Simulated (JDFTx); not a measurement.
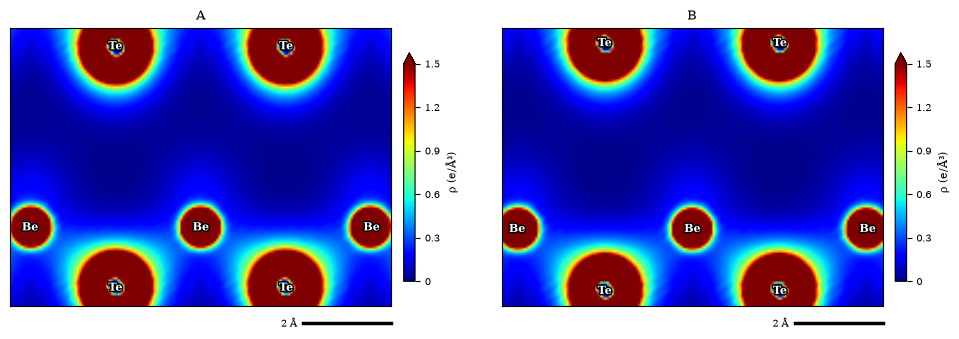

BeTe. The valence pseudo-density of two cells that differ in size, on the (011̄) plane of each (indices in the axes of the calculation cell), at one length scale and on one colour scale: B has 22.5 Å³ an atom and A 20.8.

All numbers below come from Kohn-Sham DFT of a periodic cell, r2SCAN, SG15-PBE-1.2 (JDFTx).

In a pseudopotential calculation such maps are meaningful between the atoms, not at the nuclei.

The larger cell:

```xyz
2
Lattice="0.0000 2.8243 2.8243 2.8243 0.0000 2.8243 2.8243 2.8243 0.0000" Properties=species:S:1:pos:R:3 pbc="T T T"
Te    4.2365    4.2365    4.2365
Be    0.0000    0.0000    0.0000
```

The smaller cell: a = 3.891 Å, b = 3.891 Å, c = 3.891 Å, α = 60.00°, β = 60.00°, γ = 60.00°.

### What changes from the larger cell to the smaller?

From the larger cell to the smaller, the shortest Be–Te contact goes from 2.45 to 2.38 Å, and the density at its midpoint from 0.51 to 0.56 e/Å³; the pressure goes from −0.6 to 4.8 GPa; the Kohn–Sham gap goes from 2.5 eV to 2.3 eV.

Cost: of two timed runs behind this (r2SCAN equation of state; inputs of 2 atoms), the shorter needed 6 min of wall time and the longer 9.4 min, on one thread of Arm Neoverse V1. Launch command: `jdftx -c 1 -i BeTe.in -o BeTe.out`. The hosts were shared, so the times are rough.
